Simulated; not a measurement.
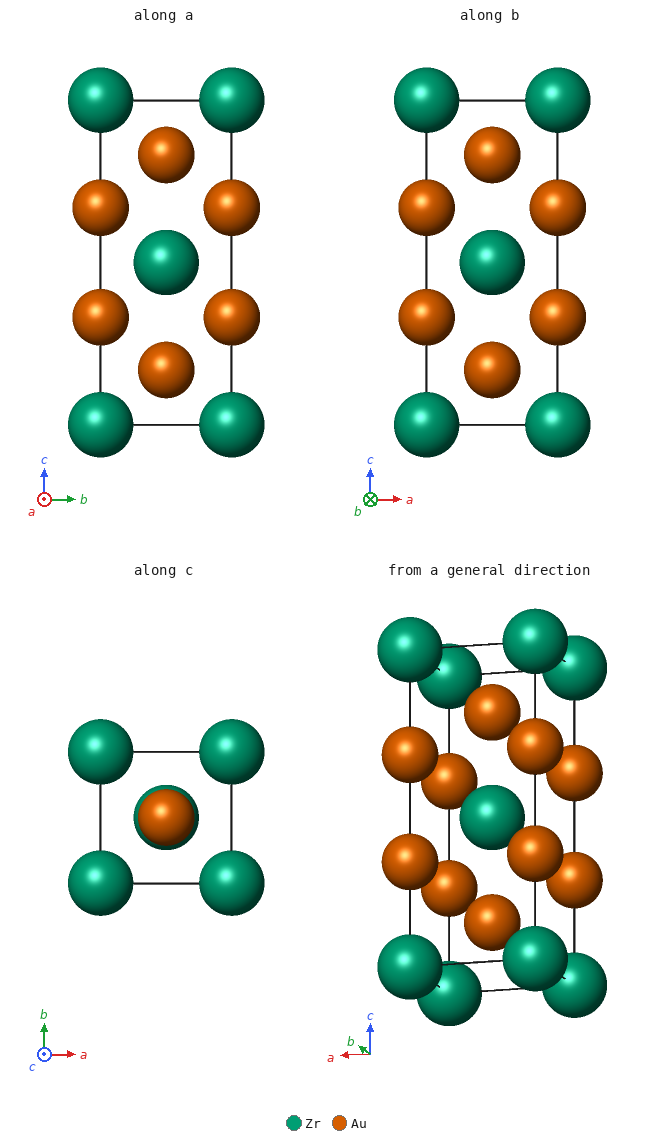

Drawn in the spheres-only manner and seen along the a axis, along the b axis, along the c axis and from a general direction. The conventional unit cell is drawn as a box.

**What is the chemical formula?**

ZrAu2. The cell holds 2 Zr, 4 Au, counting shared atoms by their share.

**Which Bravais lattice does it have?**

Body-centred tetragonal.

**What space-group symmetry does the structure have?**

I4/mmm (No. 139), with Zr on 2a and Au on 4e.

Origin of the cell: a structure listed in the Materials Project. It was relaxed with the program, DFT PBEsol, scalar-relativistic, plane waves, PAW under a constraint or pressure on the cell, so some stress remains.

At this level of theory the cell isn't at rest (compressed, at 4 GPa), so its distances can differ from those at equilibrium, the more so the softer the solid.

Cost: the run behind this (3 atoms in its input) needed 39 s on one thread (processor not recorded). The command was `dft run input.yaml --threads 1 --pin off --max-ram 1331MiB --backend cpu --events-out ev --progress --plain --runs-dir out`. The program was a development build.
